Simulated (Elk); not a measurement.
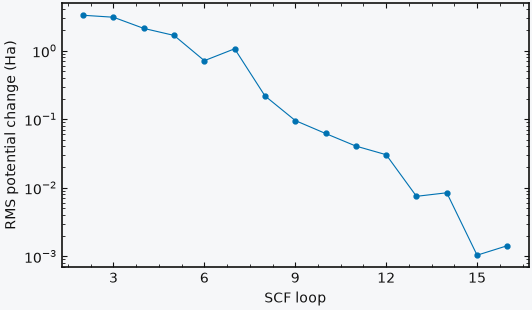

The plot shows the SCF loops of a calculation: RMS potential change. The target for the potential change is 10⁻⁶ Ha, and the program also tests an averaged energy change.

Program: Elk.

```
tasks
  0
  110
  115
  15

xctype
  20

rgkmax
  8.0

gmaxvr
  16.0

lmaxapw
  10

lmaxo
  8

lmaxi
  3

nrmtscf
  2.0

nempty
  8

epspot
  1e-06

epsengy
  1e-05

maxscl
  120

hmaxvr
  6.0

swidth
  0.005

stype
  1

reducebf
  0.5

spinpol
  .true.

tforce
  .true.

spincore
  .true.

sppath
  './'

avec
  7.14316475109 0.00000000000 0.00000000000
  0.00000000000 7.14316475109 0.00000000000
  0.00000000000 0.00000000000 7.14316475109

atoms
  2
  'Pr.in'
  1
  0.500000000000 0.500000000000 0.500000000000   0.000 0.000 1.000
  'Ag.in'
  1
  0.000000000000 0.000000000000 0.000000000000   0.000 0.000 0.000

ngridk
  9 9 9
```

**Did the calculation converge?**

It was still iterating, at step 16, when the time limit ended it. The potential change comes down slowly and unevenly, and has reached only 1.4 × 10⁻³ when the run stops.

**Read the potential change at the first and at the last step drawn.**

It starts near 3 and ends near 1.4 × 10⁻³ Ha.

Timing: the Elk run behind this (2 atoms in its input) was stopped at its time limit after 7.8 min of wall time on one thread (processor not recorded).
